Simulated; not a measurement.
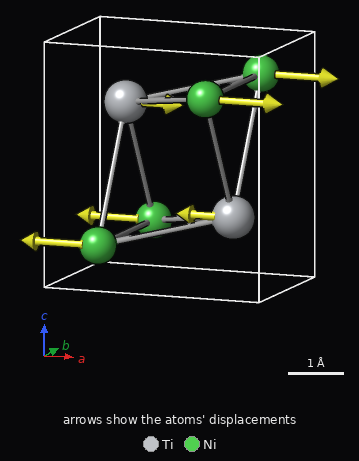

Lattice vibrations of crystalline TiNi, at the zone centre. The optical levels lie at 111, 114, 146, 155, 190, 197, 205, 249, 253 cm⁻¹. One mode is drawn. The yellow arrows are the displacements of the atoms (eigenvector over the root of the mass), of arbitrary overall length and sign. Style: ball-and-stick. Shown: the cell of the calculation, slightly off an axis.

Level of theory: DFT PBE, scalar-relativistic, plane waves, PAW. (plane-wave cutoff 420 eV; k-point mesh 12 × 16 × 10; occupations fermi dirac; smearing width 0.15 eV; no spin polarisation)

The frequencies depend somewhat on the k-mesh and the smearing.

Q: Which of these frequencies is the drawn mode's?

A: The level at 114 cm⁻¹. This is the B₂g mode, optical level 2 of 9, counted from below, Raman-active by symmetry. All motion is along a; atoms of one kind move against one another, with no net shift of any sublattice; the kinetic energy is shared as Ni 75 %, Ti 25 %.

Run time: the PBE phonon run behind this took 21 min (wall time) on one thread of Arm Neoverse V2, with a peak memory of 2 GiB. The host was shared, so the time is rough. The program was a development build.
